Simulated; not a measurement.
**Nudged elastic band of Bi7Te4Se8 (part 1 of 4)**

The run: nudged elastic band of Bi7Te4Se8 (defect cell, 19 atoms in the cell). Method and program: DFT with PBE, PAW plane waves, no spin polarisation.

The structure derives from an entry of the Crystallography Open Database.

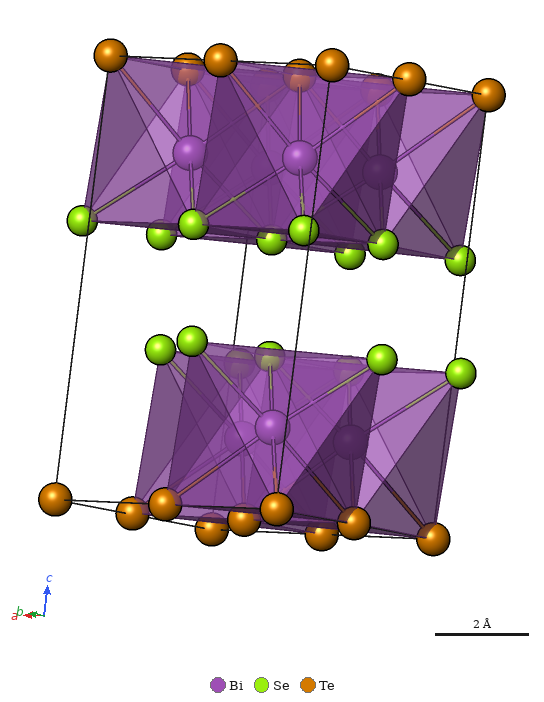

The starting structure (polyhedral view of the cell of the calculation, seen at an oblique angle; polyhedra are completed across the faces of the cell).

## Key numbers

- outcome: converged
- barrier, forward: 1.187 eV
- barrier, backward: 1.187 eV
- electrons treated: 297
- hardware: 4 threads of AMD EPYC (Zen 5), 16 GiB of memory available, shared host
- wall time: 6.9 min (CPU time 21 min)
- peak memory: 4.9 GiB

Spin–orbit coupling is left out, which matters for Bi. The order of the saddle point was not checked.

## Input file
```yaml
crystal:
  lattice:
    - [8.28620379, -5.8e-07, -1.4e-07]
    - [-4.1431014, 7.17606327, 2.0e-07]
    - [-2.0715507, 1.19601048, 9.61968506]
  atoms:
    - { symbol: Bi, position: [0.20271944, 0.30372823, 0.19351058] }
    - { symbol: Bi, position: [0.29866127, 0.19763649, 0.80701756] }
    - { symbol: Se, position: [0.10470429, 0.39164555, 0.63543218] }
    - { symbol: Se, position: [0.39298967, 0.10742781, 0.36262343] }
    - { symbol: Te, position: [-0.00220025, -0.00270765, 0.00048065] }
    - { symbol: Bi, position: [0.20220871, 0.80280927, 0.19329248] }
    - { symbol: Bi, position: [0.30157709, 0.70449416, 0.8047258] }
    - { symbol: Se, position: [0.10509668, 0.89641416, 0.63269039] }
    - { symbol: Se, position: [0.3949532, 0.60814916, 0.3618308] }
    - { symbol: Te, position: [0.00040312, 0.50120954, 0.00242236] }
    - { symbol: Bi, position: [0.69429835, 0.30201377, 0.19106902] }
    - { symbol: Bi, position: [0.80221341, 0.19510983, 0.80586555] }
    - { symbol: Se, position: [0.60462579, 0.39515853, 0.63447969] }
    - { symbol: Se, position: [0.89073157, 0.10282328, 0.36885902] }
    - { symbol: Te, position: [0.49794095, 0.00224342, 0.00022663] }
    - { symbol: Bi, position: [0.80094699, 0.69832582, 0.80543022] }
    - { symbol: Se, position: [0.60623022, 0.8929449, 0.63595328] }
    - { symbol: Se, position: [0.89051956, 0.60655873, 0.36617905] }
    - { symbol: Te, position: [0.4975361, 0.49819202, -0.00047845] }
kpoints:
  mp_grid: { grid: [2, 2, 2] }
magnetization:
  spin_polarized: false
scf:
  occupations: { method: fermi_dirac, width: 0.1 }
hamiltonian:
  pseudopotentials: { kind: paw }
  xc: pbe
basis:
  ecutwfc: 420
neb:
  images: 5
  relax_end_points: true
  climbing: true
  f_tol: 0.1
  max_iterations: 40
  order_check: false
  final_atoms:
    - { symbol: Bi, position: [0.20271944, 0.30372823, 0.19351058] }
    - { symbol: Bi, position: [0.29866127, 0.19763649, 0.80701756] }
    - { symbol: Se, position: [0.10470429, 0.39164555, 0.63543218] }
    - { symbol: Se, position: [0.39298967, 0.10742781, 0.36262343] }
    - { symbol: Te, position: [-0.00220025, -0.00270765, 0.00048065] }
    - { symbol: Bi, position: [0.20220871, 0.80280927, 0.19329248] }
    - { symbol: Bi, position: [0.30157709, 0.70449416, 0.8047258] }
    - { symbol: Se, position: [0.10509668, 0.89641416, 0.63269039] }
    - { symbol: Se, position: [0.3949532, 0.60814916, 0.3618308] }
    - { symbol: Te, position: [0.00040312, 0.50120954, 0.00242236] }
    - { symbol: Bi, position: [0.69693968, 0.80202448, 0.19428085] }
    - { symbol: Bi, position: [0.80221341, 0.19510983, 0.80586555] }
    - { symbol: Se, position: [0.60462579, 0.39515853, 0.63447969] }
    - { symbol: Se, position: [0.89073157, 0.10282328, 0.36885902] }
    - { symbol: Te, position: [0.49794095, 0.00224342, 0.00022663] }
    - { symbol: Bi, position: [0.80094699, 0.69832582, 0.80543022] }
    - { symbol: Se, position: [0.60623022, 0.8929449, 0.63595328] }
    - { symbol: Se, position: [0.89051956, 0.60655873, 0.36617905] }
    - { symbol: Te, position: [0.4975361, 0.49819202, -0.00047845] }
```

Launched with:
```bash
dft run input.yaml --threads 4 --pin off --max-ram 8192MiB --backend cpu --events-out ev --progress --plain --runs-dir out
```

## Log
```
Warning: neb: disabling space-group detection — the band's intermediate images generally break the endpoint symmetry, so no spatial operation reduces the k-mesh or symmetrises the density, except that a semilocal band can use its path's symmetry ahead of convergence; time reversal is kept, so that k and −k are solved as one point where they differ and the mesh holds both, and exact exchange and, on two spinor components, a DFT+U term hold to it where the run has them: on two components no moment then forms, and a state that bears one, which a typed moment (crystal.atoms[].spin; refused beside efield: under a hybrid functional) reaches, can lie lower, under hf by electronvolts; crystal.symmetry.detect: false (a key that needs symmetry detection or time reversal refuses this as the deck is read) with time_reversal: false beside it drops time reversal too
Engine: dft, x86_64-unknown-linux-gnu
Pseudopotentials: kind: paw
Pseudopotential: Bi, paw, valence charge 15, recommended cutoff 420 eV (normal), Bi.paw
Pseudopotential: Se, paw, valence charge 16, recommended cutoff 420 eV (normal), Se.paw
Pseudopotential: Te, paw, valence charge 16, recommended cutoff 420 eV (normal), Te.paw
Functional definition: PBE
  parameter kappa = 0.804
  parameter beta = 0.06672455060314922
  exchange = pbe_x(kappa = kappa, mu = beta*pi^2/3)
  correlation = pbe_c(beta = beta)
parallel-image band execution: 4 concurrent image workers
NEB image 0
Crystal: 19 atoms, lattice volume = 572.009 Å³
Basis set: ecut = 420 eV, 11195 PW (Γ), exchange–correlation on 120×120×144 points (8 copies of the dense FFT grid, shifted against one another)
Bands: 179, of which v1, the nominal top of the filled ones, is band 149 counted from 1 (148 counted from 0)
Symmetry: 1 space group operations
k-points: 8
Non-local potential: Bi, projectors of the file, l = 0: 2, l = 1: 2, l = 2: 2, l = 3: 2
Non-local potential: Se, projectors of the file, l = 0: 2, l = 1: 2, l = 2: 3, l = 3: 1
Non-local potential: Te, projectors of the file, l = 0: 2, l = 1: 2, l = 2: 2, l = 3: 2
PAW form: soft (Blöchl's): semilocal exchange-correlation on the pseudo side does not see the compensation charge
PAW one-centre angular grid: Bi, 590 points (default); XC on 64 Gauss nodes
PAW one-centre angular grid: Se, 590 points (default); XC on 64 Gauss nodes
PAW one-centre angular grid: Te, 590 points (default); XC on 64 Gauss nodes
Initial density: superposition of atomic densities (neutral atoms: chi_scale 0, normalization atom), corrected by the library's trained network
Initial wavefunctions: pseudopotential atomic-orbital guess
Functional: x = pbe(κ = 0.804, μ = 0.2195149727645171), c = pbe(β = 0.06672455060314922)
SCF iter   1: F=—  HF=-158449.716300 eV  |F-HF|=—  |Δ(HF+E_count)|=         —  Δρ=4.00e-3  dr2=3.16e-1  ethr=1.77e-3  ⟨swp⟩=6.0  Hψ=5379  notcnv=0  defer=47
preconditioner: auto → LDOS  [metal: Δε(μ)=0.034 eV  Ē_g=9.128 eV  σ=0.100 eV  W_gap=0.09  n_scr=144 (ndim 8)  ℏωp=16.1 eV  f_vac=0.051  D(μ)=13.52/eV (n_scr^D=92)  β→1.0]
SCF iter   2: F=—  HF=-158449.680494 eV  |F-HF|=—  |Δ(HF+E_count)|=   3.58e-2  Δρ=1.65e-3  dr2=5.86e-2  ethr=1.06e-4  ⟨swp⟩=1.1  Hψ=1650  notcnv=0  defer=63
SCF iter   3: F=—  HF=-158449.677255 eV  |F-HF|=—  |Δ(HF+E_count)|=   3.24e-3  Δρ=1.16e-3  dr2=1.27e-2  ethr=1.97e-5  ⟨swp⟩=2.0  Hψ=2192  notcnv=0  defer=63
SCF iter   4: F=—  HF=-158449.673491 eV  |F-HF|=—  |Δ(HF+E_count)|=   3.76e-3  Δρ=3.15e-4  dr2=1.74e-3  ethr=4.27e-6  ⟨swp⟩=2.0  Hψ=2519  notcnv=0  defer=63
SCF iter   5: F=—  HF=-158449.673217 eV  |F-HF|=—  |Δ(HF+E_count)|=   2.74e-4  Δρ=1.05e-4  dr2=1.90e-4  ethr=5.85e-7  ⟨swp⟩=2.0  Hψ=2194  notcnv=0  defer=63
SCF iter   6: F=—  HF=-158449.673196 eV  |F-HF|=—  |Δ(HF+E_count)|=   2.10e-5  Δρ=3.81e-5  dr2=2.66e-5  ethr=6.39e-8  ⟨swp⟩=2.0  Hψ=2201  notcnv=0  defer=63
SCF iter   7: F=—  HF=-158449.673555 eV  |F-HF|=—  |Δ(HF+E_count)|=   3.59e-4  Δρ=1.47e-5  dr2=3.58e-6  ethr=8.97e-9  ⟨swp⟩=2.0  Hψ=2024  notcnv=0  defer=63
SCF iter   8: F=—  HF=-158449.673555 eV  |F-HF|=—  |Δ(HF+E_count)|=   3.49e-7  Δρ=4.74e-6  dr2=4.15e-7  ethr=1.21e-9  ⟨swp⟩=2.0  Hψ=1619  notcnv=0  defer=63
SCF iter   9: F=-158449.673555 eV  HF=-158449.673555 eV  |F-HF|=3.21e-8  |Δ(HF+E_count)|=   2.62e-8  Δρ=1.62e-6  dr2=3.93e-8  ethr=3.37e-11  ⟨swp⟩=4.8  Hψ=4738  notcnv=0
SCF 1 converged in 9 iterations: F = -158449.673555 eV  dr2 = 3.93e-8
  greatest PAW one-centre occupation: 1.000 electrons in one spin orbital (limit 2), on the Se atom at site 2 (counted from 0), in its partial waves of l = 2
NSCF: frozen V_eff on 8 k-points
NEB image 6
SCF iter   1: F=—  HF=-158449.823159 eV  |F-HF|=—  |Δ(HF+E_count)|=         —  Δρ=3.95e-3  dr2=3.04e-1  ethr=1.77e-3  ⟨swp⟩=6.0  Hψ=5342  notcnv=0  defer=45
preconditioner: auto → LDOS  [metal: Δε(μ)=0.052 eV  Ē_g=9.133 eV  σ=0.100 eV  W_gap=0.13  n_scr=144 (ndim 8)  ℏωp=16.1 eV  f_vac=0.051  D(μ)=13.53/eV (n_scr^D=92)  β→1.0]
SCF iter   2: F=—  HF=-158449.788122 eV  |F-HF|=—  |Δ(HF+E_count)|=   3.50e-2  Δρ=1.64e-3  dr2=5.91e-2  ethr=1.02e-4  ⟨swp⟩=1.2  Hψ=1650  notcnv=0  defer=59
SCF iter   3: F=—  HF=-158449.784829 eV  |F-HF|=—  |Δ(HF+E_count)|=   3.29e-3  Δρ=1.16e-3  dr2=1.22e-2  ethr=1.99e-5  ⟨swp⟩=2.0  Hψ=2203  notcnv=0  defer=59
SCF iter   4: F=—  HF=-158449.781048 eV  |F-HF|=—  |Δ(HF+E_count)|=   3.78e-3  Δρ=3.14e-4  dr2=1.75e-3  ethr=4.11e-6  ⟨swp⟩=2.0  Hψ=2523  notcnv=0  defer=59
SCF iter   5: F=—  HF=-158449.780783 eV  |F-HF|=—  |Δ(HF+E_count)|=   2.65e-4  Δρ=1.09e-4  dr2=2.04e-4  ethr=5.89e-7  ⟨swp⟩=2.0  Hψ=2200  notcnv=0  defer=59
SCF iter   6: F=—  HF=-158449.780742 eV  |F-HF|=—  |Δ(HF+E_count)|=   4.12e-5  Δρ=4.02e-5  dr2=3.03e-5  ethr=6.86e-8  ⟨swp⟩=2.0  Hψ=2198  notcnv=0  defer=59
SCF iter   7: F=—  HF=-158449.781102 eV  |F-HF|=—  |Δ(HF+E_count)|=   3.60e-4  Δρ=1.62e-5  dr2=4.46e-6  ethr=1.02e-8  ⟨swp⟩=2.0  Hψ=2197  notcnv=0  defer=59
SCF iter   8: F=—  HF=-158449.781101 eV  |F-HF|=—  |Δ(HF+E_count)|=   5.31e-7  Δρ=5.39e-6  dr2=5.31e-7  ethr=1.50e-9  ⟨swp⟩=2.9  Hψ=2468  notcnv=0  defer=59
SCF iter   9: F=-158449.781101 eV  HF=-158449.781101 eV  |F-HF|=4.38e-8  |Δ(HF+E_count)|=   3.94e-8  Δρ=1.83e-6  dr2=5.36e-8  ethr=3.37e-11  ⟨swp⟩=4.9  Hψ=4611  notcnv=0
SCF 2 converged in 9 iterations: F = -158449.781101 eV  dr2 = 5.36e-8
[... from here on the iterations of each SCF are left out, up to the last one ...]
NSCF: frozen V_eff on 8 k-points
NEB end point (image 0): max|allowed force component| = 2.366e0 eV/Å (the criterion of neb.relax_end_points is 2.000e-2)
NEB end point (image 6): max|allowed force component| = 2.144e0 eV/Å (the criterion of neb.relax_end_points is 2.000e-2)
NEB image 0, for its relaxation
Initial density: handed on by an earlier stage of this run
Initial wavefunctions: those handed on with the density
preconditioner: auto → LDOS  [metal: Δε(μ)=0.063 eV  Ē_g=9.138 eV  σ=0.100 eV  W_gap=0.15  n_scr=144 (ndim 8)  ℏωp=16.1 eV  f_vac=0.050  D(μ)=13.89/eV (n_scr^D=92)  β→1.0]
SCF 3 converged in 2 iterations: F = -158449.673555 eV  dr2 = 1.32e-8
NEB image 0, for its relaxation
preconditioner: auto → LDOS  [metal: Δε(μ)=0.019 eV  Ē_g=9.156 eV  σ=0.100 eV  W_gap=0.05  n_scr=144 (ndim 8)  ℏωp=16.1 eV  f_vac=0.038  D(μ)=13.16/eV (n_scr^D=82)  β→1.0]
SCF 4 converged in 9 iterations: F = -158451.032462 eV  dr2 = 3.40e-8
NEB image 0, for its relaxation
preconditioner: auto → LDOS  [metal: Δε(μ)=0.012 eV  Ē_g=9.062 eV  σ=0.100 eV  W_gap=0.03  n_scr=144 (ndim 8)  ℏωp=16.1 eV  f_vac=0.036  D(μ)=13.18/eV (n_scr^D=82)  β→1.0]
SCF 5 converged in 9 iterations: F = -158451.377087 eV  dr2 = 4.83e-8
NEB image 0, for its relaxation
preconditioner: auto → LDOS  [metal: Δε(μ)=0.008 eV  Ē_g=9.013 eV  σ=0.100 eV  W_gap=0.02  n_scr=144 (ndim 8)  ℏωp=16.1 eV  f_vac=0.026  D(μ)=13.00/eV (n_scr^D=82)  β→1.0]
SCF 6 converged in 10 iterations: F = -158451.472199 eV  dr2 = 2.47e-8
NEB image 0, for its relaxation
preconditioner: auto → LDOS  [metal: Δε(μ)=0.027 eV  Ē_g=9.021 eV  σ=0.100 eV  W_gap=0.07  n_scr=144 (ndim 8)  ℏωp=16.1 eV  f_vac=0.031  D(μ)=12.75/eV (n_scr^D=82)  β→1.0]
SCF 7 converged in 9 iterations: F = -158451.524293 eV  dr2 = 8.38e-8
NEB image 0, for its relaxation
preconditioner: auto → LDOS  [metal: Δε(μ)=0.042 eV  Ē_g=9.026 eV  σ=0.100 eV  W_gap=0.10  n_scr=144 (ndim 8)  ℏωp=16.1 eV  f_vac=0.032  D(μ)=12.90/eV (n_scr^D=82)  β→1.0]
SCF 8 converged in 8 iterations: F = -158451.532191 eV  dr2 = 4.88e-8
NEB image 0, for its relaxation
preconditioner: auto → LDOS  [metal: Δε(μ)=0.051 eV  Ē_g=9.026 eV  σ=0.100 eV  W_gap=0.13  n_scr=144 (ndim 8)  ℏωp=16.1 eV  f_vac=0.033  D(μ)=12.78/eV (n_scr^D=82)  β→1.0]
SCF 9 converged in 8 iterations: F = -158451.536857 eV  dr2 = 7.58e-8
NEB image 0, for its relaxation
preconditioner: auto → LDOS  [metal: Δε(μ)=0.051 eV  Ē_g=9.024 eV  σ=0.100 eV  W_gap=0.13  n_scr=144 (ndim 8)  ℏωp=16.1 eV  f_vac=0.033  D(μ)=12.57/eV (n_scr^D=78)  β→1.0]
SCF 10 converged in 9 iterations: F = -158451.539427 eV  dr2 = 2.30e-8
NEB image 0, for its relaxation
preconditioner: auto → LDOS  [metal: Δε(μ)=0.091 eV  Ē_g=9.022 eV  σ=0.100 eV  W_gap=0.22  n_scr=144 (ndim 8)  ℏωp=16.1 eV  f_vac=0.033  D(μ)=10.45/eV (n_scr^D=68)  β→1.0]
SCF 11 converged in 10 iterations: F = -158451.550659 eV  dr2 = 2.29e-8
NEB image 0, for its relaxation
preconditioner: auto → LDOS  [metal: Δε(μ)=0.133 eV  Ē_g=9.039 eV  σ=0.100 eV  W_gap=0.31  n_scr=144 (ndim 8)  ℏωp=16.1 eV  f_vac=0.035  D(μ)=6.68/eV (n_scr^D=24)  β→1.0]
SCF 12 converged in 9 iterations: F = -158451.631461 eV  dr2 = 8.32e-9
NEB image 0, for its relaxation
preconditioner: auto → LDOS  [metal: Δε(μ)=0.159 eV  Ē_g=9.087 eV  σ=0.100 eV  W_gap=0.38  n_scr=144 (ndim 8)  ℏωp=16.1 eV  f_vac=0.039  D(μ)=6.11/eV (n_scr^D=22)  β→1.0]
SCF 13 converged in 8 iterations: F = -158451.762021 eV  dr2 = 5.62e-8
NEB image 0, for its relaxation
preconditioner: auto → LDOS  [metal: Δε(μ)=0.124 eV  Ē_g=9.093 eV  σ=0.100 eV  W_gap=0.30  n_scr=144 (ndim 8)  ℏωp=16.1 eV  f_vac=0.042  D(μ)=6.26/eV (n_scr^D=24)  β→1.0]
SCF 14 converged in 8 iterations: F = -158451.791921 eV  dr2 = 4.21e-8
NEB image 0, for its relaxation
preconditioner: auto → LDOS  [metal: Δε(μ)=0.144 eV  Ē_g=9.079 eV  σ=0.100 eV  W_gap=0.35  n_scr=144 (ndim 8)  ℏωp=16.1 eV  f_vac=0.039  D(μ)=6.20/eV (n_scr^D=24)  β→1.0]
SCF 15 converged in 7 iterations: F = -158451.819038 eV  dr2 = 7.03e-8
NEB image 0, for its relaxation
preconditioner: auto → LDOS  [metal: Δε(μ)=0.162 eV  Ē_g=9.079 eV  σ=0.100 eV  W_gap=0.38  n_scr=144 (ndim 8)  ℏωp=16.1 eV  f_vac=0.039  D(μ)=6.12/eV (n_scr^D=22)  β→1.0]
SCF 16 converged in 7 iterations: F = -158451.821356 eV  dr2 = 1.54e-8
NEB image 0, for its relaxation
preconditioner: auto → LDOS  [metal: Δε(μ)=0.150 eV  Ē_g=9.081 eV  σ=0.100 eV  W_gap=0.36  n_scr=144 (ndim 8)  ℏωp=16.1 eV  f_vac=0.039  D(μ)=6.18/eV (n_scr^D=24)  β→1.0]
SCF 17 converged in 6 iterations: F = -158451.824165 eV  dr2 = 5.38e-8
NEB image 0
preconditioner: auto → LDOS  [metal: Δε(μ)=0.151 eV  Ē_g=9.081 eV  σ=0.100 eV  W_gap=0.36  n_scr=144 (ndim 8)  ℏωp=16.1 eV  f_vac=0.039  D(μ)=6.19/eV (n_scr^D=24)  β→1.0]
SCF 18 converged in 2 iterations: F = -158451.824165 eV  dr2 = 6.49e-8
NSCF: frozen V_eff on 8 k-points
NEB end point (image 0): relaxed in 119 SCF iterations, 2.150610 eV lower, largest move of an atom 0.669 Å; not tested for a saddle point
NEB image 6, for its relaxation
preconditioner: auto → LDOS  [metal: Δε(μ)=0.070 eV  Ē_g=9.143 eV  σ=0.100 eV  W_gap=0.17  n_scr=144 (ndim 8)  ℏωp=16.1 eV  f_vac=0.051  D(μ)=13.88/eV (n_scr^D=92)  β→1.0]
SCF 19 converged in 2 iterations: F = -158449.781101 eV  dr2 = 2.11e-8
NEB image 6, for its relaxation
preconditioner: auto → LDOS  [metal: Δε(μ)=0.016 eV  Ē_g=9.157 eV  σ=0.100 eV  W_gap=0.04  n_scr=144 (ndim 8)  ℏωp=16.1 eV  f_vac=0.038  D(μ)=13.29/eV (n_scr^D=86)  β→1.0]
SCF 20 converged in 9 iterations: F = -158451.083377 eV  dr2 = 5.61e-8
NEB image 6, for its relaxation
preconditioner: auto → LDOS  [metal: Δε(μ)=0.012 eV  Ē_g=9.009 eV  σ=0.100 eV  W_gap=0.03  n_scr=144 (ndim 8)  ℏωp=16.1 eV  f_vac=0.030  D(μ)=12.78/eV (n_scr^D=82)  β→1.0]
SCF 21 converged in 9 iterations: F = -158451.480444 eV  dr2 = 6.98e-8
NEB image 6, for its relaxation
preconditioner: auto → LDOS  [metal: Δε(μ)=0.021 eV  Ē_g=9.022 eV  σ=0.100 eV  W_gap=0.05  n_scr=144 (ndim 8)  ℏωp=16.1 eV  f_vac=0.031  D(μ)=13.17/eV (n_scr^D=82)  β→1.0]
SCF 22 converged in 7 iterations: F = -158451.517411 eV  dr2 = 4.26e-8
NEB image 6, for its relaxation
preconditioner: auto → LDOS  [metal: Δε(μ)=0.023 eV  Ē_g=9.021 eV  σ=0.100 eV  W_gap=0.06  n_scr=144 (ndim 8)  ℏωp=16.1 eV  f_vac=0.031  D(μ)=12.78/eV (n_scr^D=82)  β→1.0]
SCF 23 converged in 9 iterations: F = -158451.527137 eV  dr2 = 2.30e-8
NEB image 6, for its relaxation
preconditioner: auto → LDOS  [metal: Δε(μ)=0.039 eV  Ē_g=9.028 eV  σ=0.100 eV  W_gap=0.10  n_scr=144 (ndim 8)  ℏωp=16.1 eV  f_vac=0.032  D(μ)=12.88/eV (n_scr^D=82)  β→1.0]
SCF 24 converged in 9 iterations: F = -158451.525225 eV  dr2 = 3.77e-8
NEB image 6, for its relaxation
preconditioner: auto → LDOS  [metal: Δε(μ)=0.018 eV  Ē_g=9.024 eV  σ=0.100 eV  W_gap=0.04  n_scr=144 (ndim 8)  ℏωp=16.1 eV  f_vac=0.032  D(μ)=12.93/eV (n_scr^D=82)  β→1.0]
SCF 25 converged in 8 iterations: F = -158451.534049 eV  dr2 = 6.37e-8
NEB image 6, for its relaxation
preconditioner: auto → LDOS  [metal: Δε(μ)=0.041 eV  Ē_g=9.024 eV  σ=0.100 eV  W_gap=0.10  n_scr=144 (ndim 8)  ℏωp=16.1 eV  f_vac=0.032  D(μ)=12.82/eV (n_scr^D=82)  β→1.0]
SCF 26 converged in 8 iterations: F = -158451.535929 eV  dr2 = 2.48e-8
NEB image 6, for its relaxation
preconditioner: auto → LDOS  [metal: Δε(μ)=0.047 eV  Ē_g=9.024 eV  σ=0.100 eV  W_gap=0.12  n_scr=144 (ndim 8)  ℏωp=16.1 eV  f_vac=0.033  D(μ)=11.74/eV (n_scr^D=68)  β→1.0]
SCF 27 converged in 10 iterations: F = -158451.542141 eV  dr2 = 2.11e-8
NEB image 6, for its relaxation
preconditioner: auto → LDOS  [metal: Δε(μ)=0.073 eV  Ē_g=9.031 eV  σ=0.100 eV  W_gap=0.18  n_scr=144 (ndim 8)  ℏωp=16.1 eV  f_vac=0.035  D(μ)=9.01/eV (n_scr^D=46)  β→1.0]
SCF 28 converged in 10 iterations: F = -158451.567428 eV  dr2 = 1.26e-8
NEB image 6, for its relaxation
preconditioner: auto → LDOS  [metal: Δε(μ)=0.129 eV  Ē_g=9.054 eV  σ=0.100 eV  W_gap=0.31  n_scr=144 (ndim 8)  ℏωp=16.1 eV  f_vac=0.038  D(μ)=6.42/eV (n_scr^D=24)  β→1.0]
SCF 29 converged in 8 iterations: F = -158451.675147 eV  dr2 = 8.73e-8
NEB image 6, for its relaxation
preconditioner: auto → LDOS  [metal: Δε(μ)=0.193 eV  Ē_g=9.125 eV  σ=0.100 eV  W_gap=0.45  n_scr=144 (ndim 8)  ℏωp=16.1 eV  f_vac=0.042  D(μ)=6.02/eV (n_scr^D=22)  β→1.0]
SCF 30 converged in 8 iterations: F = -158451.606221 eV  dr2 = 9.55e-9
NEB image 6, for its relaxation
preconditioner: auto → LDOS  [metal: Δε(μ)=0.084 eV  Ē_g=9.065 eV  σ=0.100 eV  W_gap=0.21  n_scr=144 (ndim 8)  ℏωp=16.1 eV  f_vac=0.040  D(μ)=6.45/eV (n_scr^D=24)  β→1.0]
SCF 31 converged in 7 iterations: F = -158451.777542 eV  dr2 = 7.49e-8
```
